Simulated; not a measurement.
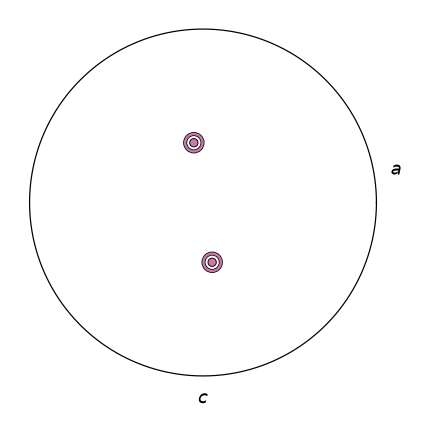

Stereographic projection: filled dots lie in the upper hemisphere, open rings in the lower. The b axis points at the viewer. The poles are all faces of one general form. Computed from the symmetry operations of a computed or model structure of composition ZrO2.

Question: Identify the point group and its elements.

Answer: 2/m (C2h), order 4, monoclinic system: one twofold axis, one mirror plane, an inversion centre.

Question: Which physical properties does it allow?

Answer: It is centrosymmetric, so neither piezoelectric nor pyroelectric; it is not chiral.

Cost: the PBEsol relaxation behind this (12 atoms in its input) took 34 s (wall time) on one NVIDIA H100 GPU, with 2 threads of AMD EPYC 7R13 (Zen 3). The host was shared, so the time is rough. The program was a development build.
